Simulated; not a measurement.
A series of calculations on Si$_{2}$W

**1. Relaxation**

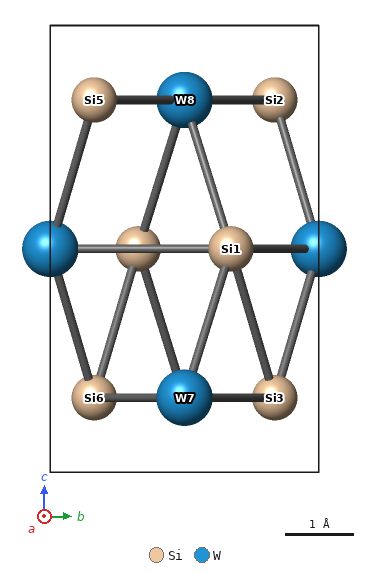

This is the input geometry for a relaxation of a crystal of Si₂W (set up in P6_222). The picture is a ball-and-stick view of the cell of the calculation, seen along the a axis.

The calculation used an electronic-structure code, DFT PBEsol, scalar-relativistic, plane waves, PAW.

Input
```yaml
crystal:
  lattice:
    - [4.6168523821, 0.0, 0.0]
    - [-2.3084261911, 3.9983114484, 0.0]
    - [0.0, 0.0, 6.653222]
  atoms:
    - { symbol: Si, position: [0.836374, 0.672748, 0.5] }
    - { symbol: Si, position: [0.163626, 0.836374, 0.83333333] }
    - { symbol: Si, position: [0.672748, 0.836374, 0.16666667] }
    - { symbol: Si, position: [0.163626, 0.327252, 0.5] }
    - { symbol: Si, position: [0.836374, 0.163626, 0.83333333] }
    - { symbol: Si, position: [0.327252, 0.163626, 0.16666667] }
    - { symbol: W, position: [0.0, 0.5, 0.16666667] }
    - { symbol: W, position: [0.5, 0.5, 0.83333333] }
    - { symbol: W, position: [0.5, 0.0, 0.5] }
basis:
  ecutwfc: 420
kpoints:
  mp_grid: { grid: [12, 12, 6] }
hamiltonian:
  xc: pbesol
scf:
  occupations: { method: gaussian, width: 0.1 }
output:
  forces: true
  stress: true
  eigenvalues: true
relax:
  adjacent_minimum: "off"
  f_tol: 0.005
  max_steps: 80
  cell: { stress_tol: 0.05 }
```

Command:
```bash
dft run input.yaml --threads 2 --pin off --max-ram 5120MiB --backend cpu --events-out ev --progress --plain --runs-dir out
```

**Predict the outcome.**

The atoms keep their places relative to the cell (all moves are under 0.005 Å). Cell: a = b 4.617 → 4.576 Å (−0.9 %), c 6.653 → 6.603 Å (−0.8 %). Volume −2.5 %. Among the contacts that change: W7–W8 3.201 → 3.175 Å, Si1–Si4 2.690 → 2.665 Å, Si1–W9 2.690 → 2.665 Å, Si1–W9 (another image) 2.653 → 2.631 Å. The space group stays P6_222 (No. 180). The energy falls by 6.2 meV per atom in 3 accepted moves (4 points after the start). Largest force component: 0.038 eV/Å at the start, 0.0024 eV/Å at the end. Pressure: −5.63 GPa at the start and −0.01 GPa at the end. The SCF was repeated once at an unchanged geometry on a basis and grid sized afresh for the cell, which shifted the energy by 0.1 meV per atom at most.

The end point in the same view:

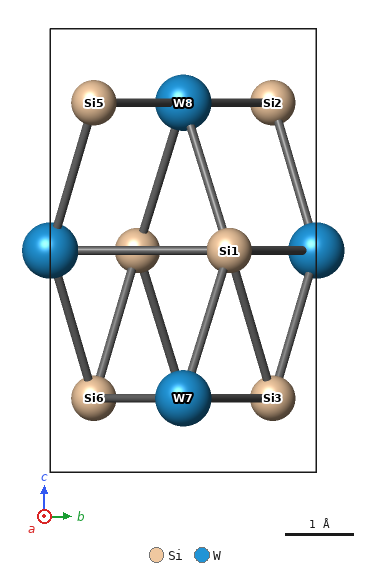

**2. Scan**

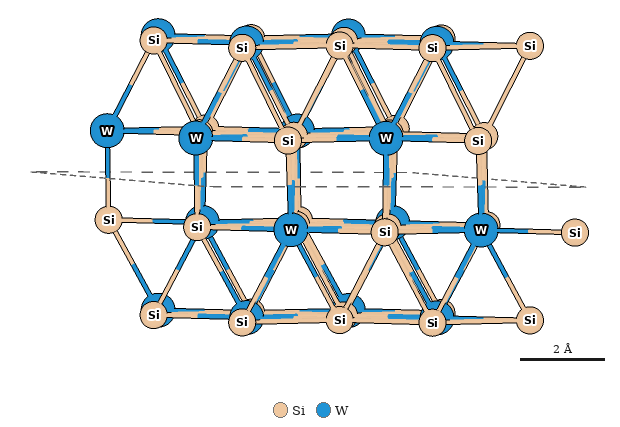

Crystalline Si$_{2}$W (P6_222): the crystal is pulled apart rigidly along the normal of the (0 0 1) plane of the conventional cell, at a cut between a plane of Si/W below and one of Si/W above, 2.20 Å apart. One cut stands in each cell, which starts 13.2 Å high; nothing is relaxed, and the dashed outline marks the cut. The picture shows the perfect crystal around the cut (dashed). A ball-and-stick model of the layers on both sides of the cut, seen from the side, nearly along the cut plane.

Level of theory: DFT PBEsol, scalar-relativistic, plane waves, PAW. Settings: plane-wave cutoff 420 eV; k-point mesh 10 × 10 × 3; occupations gaussian; smearing width 0.15 eV; no spin polarisation. Energies (free energies at the smearing named) are counted from the relaxed crystal.

```xyz
18
Lattice="-4.5761 0.0000 0.0000 -2.2880 -3.9630 0.0000 0.0000 0.0000 13.2066" Properties=species:S:1:pos:R:3 pbc="T T T"
Si   -4.5761   -1.2984    3.3017
Si   -4.5761   -1.2984    9.9050
Si   -3.4516   -0.6492    5.5028
Si   -3.4516   -0.6492   12.1061
Si   -1.1245   -0.6492    1.1006
Si   -1.1245   -0.6492    7.7039
Si   -2.2880   -2.6646    3.3017
Si   -2.2880   -2.6646    9.9050
Si   -3.4125   -3.3138    5.5028
Si   -3.4125   -3.3138   12.1061
Si   -5.7396   -3.3138    1.1006
Si   -5.7396   -3.3138    7.7039
W    -3.4321   -1.9815    1.1006
W    -3.4321   -1.9815    7.7039
W    -5.7201   -1.9815    5.5028
W    -5.7201   -1.9815   12.1061
W    -2.2880    0.0000    3.3017
W    -2.2880    0.0000    9.9050
```

### Predict the energy profile (the opening: −0.30, −0.15, 0.00, 0.25, 0.50, 0.75, 1.00, 1.50, 2.00, 3.00, 4.50, 6.00 Å).

| opening (Å) | ΔE per area (J/m²) |
| --- | --- |
| −0.30 | 1.20 |
| −0.15 | 0.25 |
| 0.00 | 0.00 |
| 0.25 | 0.43 |
| 0.50 | 1.30 |
| 0.75 | 2.21 |
| 1.00 | 3.00 |
| 1.50 | 4.08 |
| 2.00 | 4.58 |
| 3.00 | 4.94 |
| 4.50 | 5.02 |
| 6.00 | 5.02 |

At the widest opening, 6.00 Å, the energy has risen by 5.02 J/m², where the curve has levelled off: this is the ideal work of separation, the sum of the two unrelaxed surface energies of a slab 13.2 Å thick. The steepest rise lies between 0.50 Å and 0.75 Å, with a mean traction of about 36 GPa. Pressing the cut together by 0.30 Å costs 1.20 J/m².

As a plot:

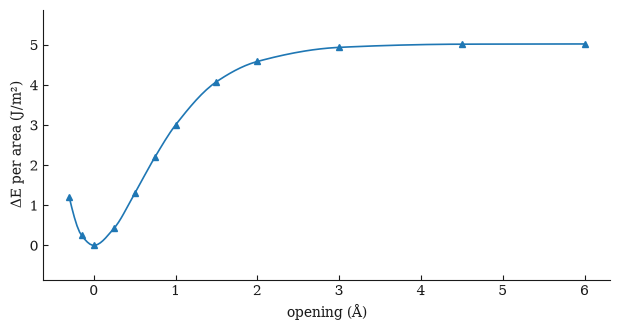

**3. Scan**

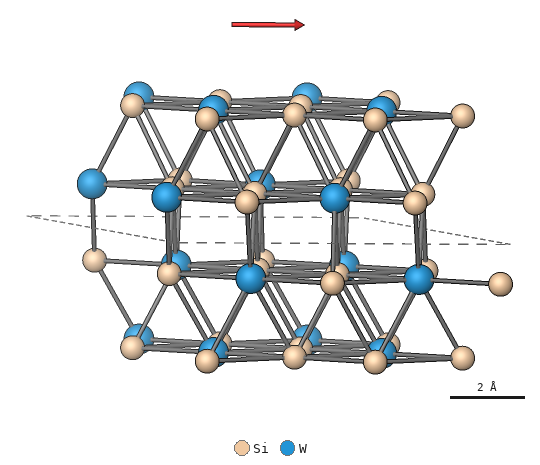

A scan of a crystal of Si₂W (P6_222): the crystal above a cut along the (0 0 1) plane of the conventional cell (between a plane of Si/W below and one of Si/W above, 2.20 Å apart) is slid rigidly by fractions of an in-plane lattice vector 4.58 Å long (a generalised stacking fault). One cut stands in each cell, which starts 13.2 Å high; nothing is relaxed, and the dashed outline marks the cut, the arrow on top the direction of slip. The picture shows the perfect crystal around the cut (dashed). Style: ball-and-stick. Shown: the layers on both sides of the cut, from the side, nearly along the cut plane.

Computed with DFT PBEsol, scalar-relativistic, plane waves, PAW. Settings: plane-wave cutoff 420 eV; k-point mesh 10 × 10 × 3; occupations gaussian; smearing width 0.15 eV; no spin polarisation. Energies (free energies at the smearing named) are counted from the relaxed crystal.

```
CELL_PARAMETERS angstrom
-4.57609 0.00000 0.00000
-2.28804 -3.96301 0.00000
0.00000 0.00000 13.20661
ATOMIC_POSITIONS crystal
Si 0.83618 0.32764 0.25000
Si 0.83618 0.32764 0.75000
Si 0.67236 0.16382 0.41667
Si 0.67236 0.16382 0.91667
Si 0.16382 0.16382 0.08333
Si 0.16382 0.16382 0.58333
Si 0.16382 0.67236 0.25000
Si 0.16382 0.67236 0.75000
Si 0.32764 0.83618 0.41667
Si 0.32764 0.83618 0.91667
Si 0.83618 0.83618 0.08333
Si 0.83618 0.83618 0.58333
W 0.50000 0.50000 0.08333
W 0.50000 0.50000 0.58333
W 0.00000 0.50000 0.41667
W 0.00000 0.50000 0.91667
W 0.50000 0.00000 0.25000
W 0.50000 0.00000 0.75000
```

> Give the energy at each point (the slip: 0.00, 0.10, 0.20, 0.30, 0.40, 0.50, 0.60, 0.70, 0.80, 0.90, 1.00).

| slip (fraction of the lattice vector) | γ (mJ/m²) |
| --- | --- |
| 0.00 | 0 |
| 0.10 | 590 |
| 0.20 | 1704 |
| 0.30 | 2537 |
| 0.40 | 3273 |
| 0.50 | 3673 |
| 0.60 | 3273 |
| 0.70 | 2537 |
| 0.80 | 1704 |
| 0.90 | 590 |
| 1.00 | 0 |

Points that are alike by symmetry were computed once.

The curve starts and ends at zero, since a full lattice vector restores the crystal. Its highest computed point is 3673 mJ/m² at slip 0.50, which the unstable stacking-fault energy of this rigid path equals or slightly exceeds. No local minimum shows among the points, so there is no metastable fault on this line. The path is symmetric about half-way. Relaxation across the fault would lower the values.

The computed profile (hollow markers are points alike by symmetry):

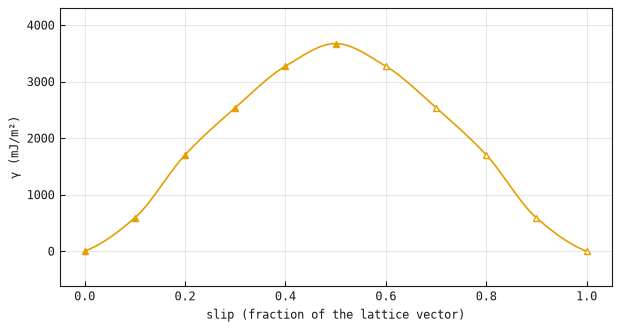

Wall-clock times, where recorded: PBEsol single point (17 runs, 18 atoms), 7.6 to 32 s each on 2 threads of AMD EPYC 9R45 (Zen 5); PBEsol cell relaxation (9 atoms), 73 s on 2 threads of Intel Xeon Platinum 8175M (Skylake/Cascade Lake). The times give a sense of scale, and aren't a controlled comparison. The hosts were shared, and the program was a development build.
